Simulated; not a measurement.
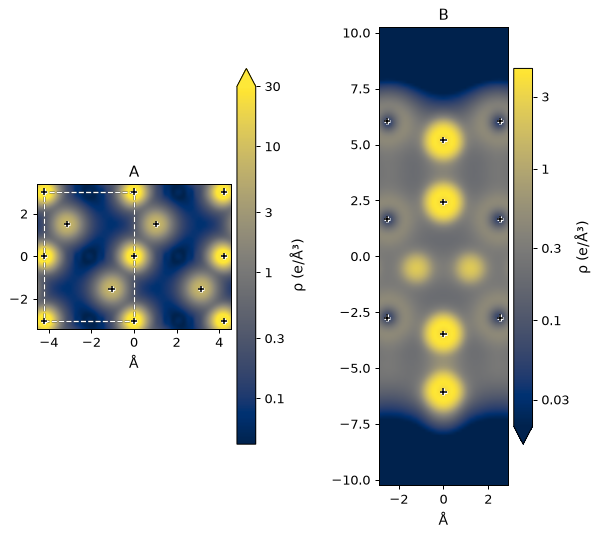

The valence charge density (pseudo) of 2 systems, each on a plane through atoms (crosses mark nuclei in the plane).

Theory: DFT PBE, scalar-relativistic, plane waves, PAW.

System 1: Cu2O, the (110) plane of the conventional cell. Space group P4₂/nnm; changed on purpose from its base cell (strain -0.0200 x Voigt [0, 1, 0, 0, 0, 0], atoms carried along); computed pressure about 2 GPa in this cell; computed without spin polarisation.

```
Cu O
1.0
    -4.29824    0.00000    0.00000
     0.00000    0.00000   -4.29824
     0.00000   -4.21228    0.00000
Cu O
4 2
Direct
  0.75000 0.75000 0.75000
  0.75000 0.25000 0.25000
  0.25000 0.75000 0.25000
  0.25000 0.25000 0.75000
  0.00000 0.00000 0.00000
  0.50000 0.50000 0.50000
```

System 2: Ta2Si (slab), the (100) plane of the calculation cell, a cut from vacuum to vacuum. 

Q: Which map belongs to which system?

A: Panel A is system 1, Cu2O: the plane holds Cu and O. Cu–O (1.85 Å): ρ is about 0.81 e/Å³ halfway. Panel B is system 2, Ta2Si: the plane holds Ta and Si. Ta–Ta (2.58 Å): the density is about 0.58 e/Å³ at the midpoint.

Wall time of the runs: PBE single point (6 atoms), 51 s on one thread; PBE relaxation (18 atoms), 16 min on 2 threads. They ran on Intel Xeon at 2.5 GHz (Skylake/Cascade Lake). Each time covers all that its run computed. The hosts were shared, so the times are rough. The program was a development build.
